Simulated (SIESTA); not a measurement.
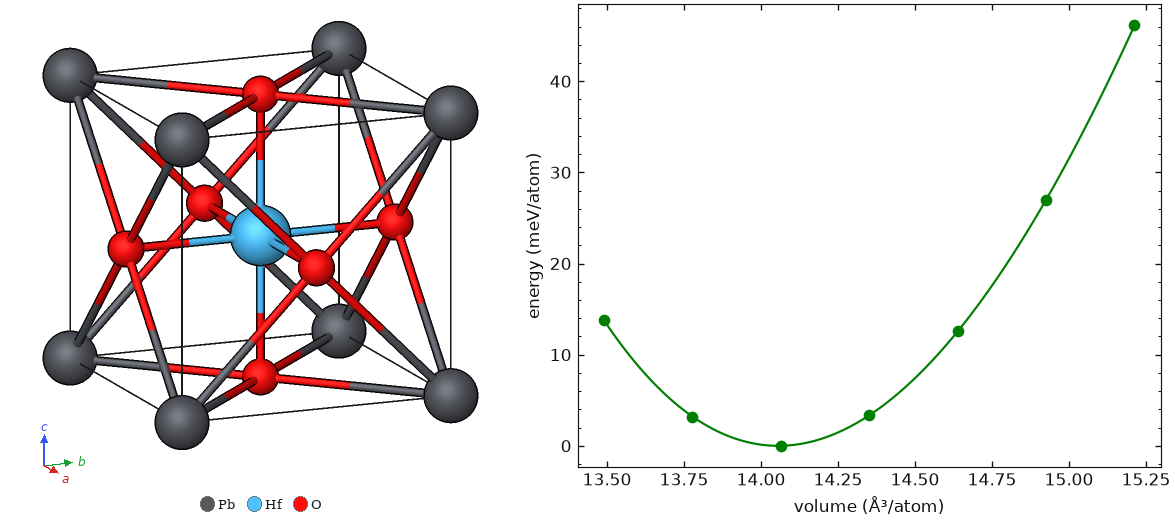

The plot gives the computed energy against volume for HfPbO₃, space group Pm-3m (No. 221). The conventional cell is drawn beside the plot.

Structure:
```yaml
crystal:
  lattice:
    - [4.15548, 0.00000, 0.00000]
    - [0.00000, 4.15548, 0.00000]
    - [0.00000, 0.00000, 4.15548]
  atoms:
    - { symbol: Pb, position: [0.00000, 0.00000, 0.00000] }
    - { symbol: Hf, position: [0.50000, 0.50000, 0.50000] }
    - { symbol: O, position: [0.50000, 0.50000, 0.00000] }
    - { symbol: O, position: [0.50000, 0.00000, 0.50000] }
    - { symbol: O, position: [0.00000, 0.50000, 0.50000] }
```

Method: DFT in numerical atomic orbitals with pseudopotentials, no spin polarisation; energies at scaled volumes of the given cell, shape and fractions fixed, counted from the fit's minimum, third-order Birch-Murnaghan fit (SIESTA 5.4.2). Level: PBEsol.

- k mesh: 7×7×7
- occupations: Fermi–Dirac
- smearing width: 0.05 eV
- potentials: PseudoDojo 0.4 standard, converted to PSML, two zetas on semicore shells
- program settings: basis DZP, mesh cutoff 800 Ry

From this curve and the settings, what does the calculation give for the pressure at the same points?

The pressure falls from 8.09 GPa at volume 13.49 Å³/atom to −11.91 GPa at 15.21 Å³/atom, and changes sign near 14.05 Å³/atom.

```
volume (Å³/atom)  pressure (GPa)
           13.49            8.09
           13.78            3.79
           14.06           -0.13
           14.35           -3.54
           14.64           -6.61
           14.93           -9.40
           15.21          -11.91
```

Note: mulliken charges of long orbitals; short basis over semicore shells; spin-orbit coupling left out, heavy elements.

Timing: the PBEsol equation of state behind this (5 atoms in its input) took 13 min on one thread of Arm Neoverse V2. The host was shared, so the time is rough.
